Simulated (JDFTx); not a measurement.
# TaSe2: 7 runs along one coordinate

System: TaSe2 (P-3m1, 3 atoms in the cell).
Method: Kohn-Sham DFT of a periodic cell, PBEsol, PseudoDojo-SR-PBEsol-0.4.1-standard, no spin polarisation (JDFTx 1.7.0 (patched build)).

The 7 runs differ only in the geometry, by an even scaling of the cell at fixed fractional positions. The structure derives from a Materials Project entry.

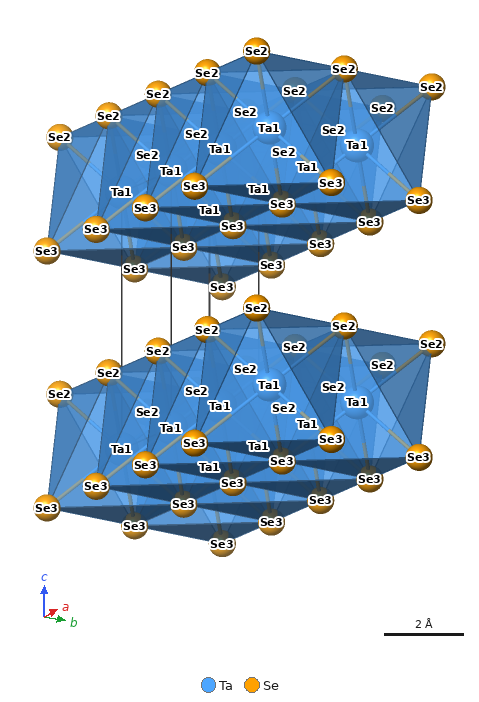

Figure 1. The structure of run 4 (polyhedral view of the cell of the calculation, repeated 3 × 1 × 1, seen at an oblique angle; polyhedra are completed across the faces of the cell; atoms are numbered from 1 in the order of the input). An atom can appear more than once, as a periodic image.

**Input of run 4**
```
lattice \
    6.6326508515    -3.3163254259     0.0000000000 \
    0.0000000000     5.7440441319     0.0000000000 \
    0.0000000000     0.0000000000    12.4714343589
coords-type Lattice
ion Ta     0.0000000000     0.0000000000     0.0000000000 1
ion Se     0.3333333333     0.6666666667     0.2466072700 1
ion Se     0.6666666667     0.3333333333     0.7533927300 1

ion-species pseudo/Ta.upf
ion-species pseudo/Se.upf
elec-cutoff 43 344
elec-ex-corr gga-PBEsol
kpoint-folding 9 9 4
elec-smearing Fermi 0.0018374661
elec-n-bands 30
electronic-SCF nIterations 100 energyDiffThreshold 1e-09
electronic-minimize nIterations 30 energyDiffThreshold 1e-7
forces-output-coords Cartesian

dump-name run.$VAR
dump End Ecomponents EigStats BandEigs Kpoints Forces Stress ElecDensity Dtot KEdensity
```

Command:
```bash
jdftx -c 1 -i TaSe2.in -o TaSe2.out
```

Run 5 differs from it as follows:
```diff
-    6.6326508515    -3.3163254259     0.0000000000 \
-    0.0000000000     5.7440441319     0.0000000000 \
-    0.0000000000     0.0000000000    12.4714343589
+    6.6765769718    -3.3382884860     0.0000000000 \
+    0.0000000000     5.7820852678     0.0000000000 \
+    0.0000000000     0.0000000000    12.5540290465
```

**Results, with one run withheld**

| run | volume per atom (Å³) | free energy per atom, from the lowest run given (meV) | pressure (GPa) |
| --- | --- | --- | --- |
| 1 | 22.061 | 10.61 | 4.27 |
| 2 | 22.531 | 1.81 | 1.76 |
| 3 | 23.000 | 0.00 | −0.51 |
| 4 | 23.469 | 4.49 | −2.54 |
| 5 | 23.939 | ? | ? |
| 6 | 24.408 | 29.89 | −6.02 |
| 7 | 24.878 | 49.71 | −7.50 |

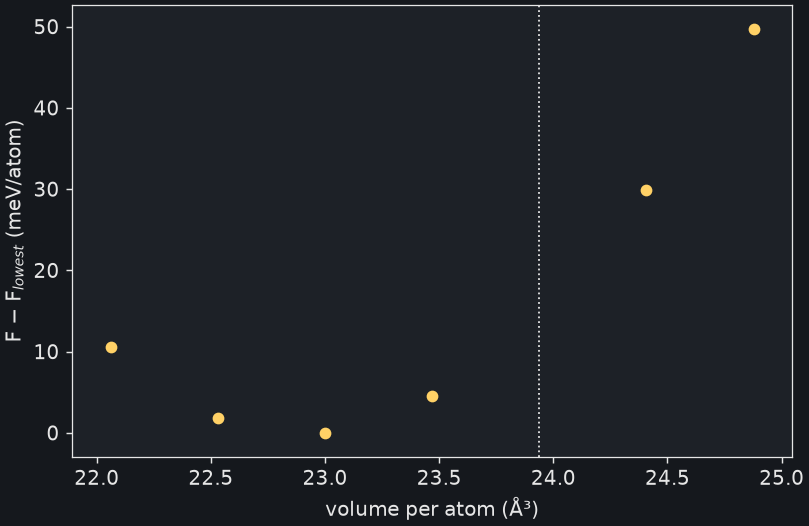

Figure 2. Free energy per atom of the runs given; the dotted line marks run 5.

Estimate the energy of run 5 from the others.

A cubic polynomial in V^(−2/3) (the Birch–Murnaghan form), fitted to the 6 runs given, misses them by at most 0.01 meV per atom. With x = V^(−2/3) − 0.12239 Å⁻², it reads F = 2.8624 − 3677.3 x + 1.1158e+06 x² + 1.0269e+06 x³ (meV per atom). At run 5 it gives 14.66 meV per atom, and the run itself gives 14.65. The slope of the fit gives a pressure −dF/dV of −4.36 GPa there, and the run prints −4.38 GPa. The fit has its minimum at 22.892 Å³ per atom, where V d²F/dV² gives 107 GPa. Cell shape and fractional positions are held, so this is the stiffness under even scaling; the relaxed bulk modulus wasn't computed and can be far lower in a crystal of layers, chains or molecules like this one.

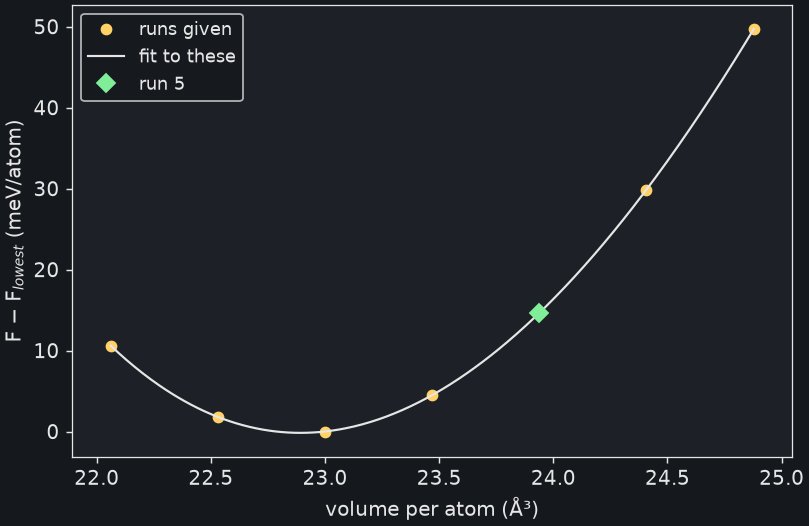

Figure 3. The fit and the withheld run.

**Some lines of the output (run 5)**
```
[...]
unit cell volume = 484.642
     Etot =     -282.0103081848643569
        F =     -282.0109511080506195
	HOMO-LUMO gap: +0.000765
	Optical gap  : +0.007072 at state 0 ( [ +0.000000 +0.000000 +0.000000 ] spin 0 )
```

Notes: Spin–orbit coupling is left out, which matters for Ta.

Run times: 7 timed runs behind this (PBEsol equation of state; inputs of 3 atoms) took 7 to 7.4 min of wall time each (median 7.2 min), on one thread of Arm Neoverse V2. The hosts were shared, so the times are rough.
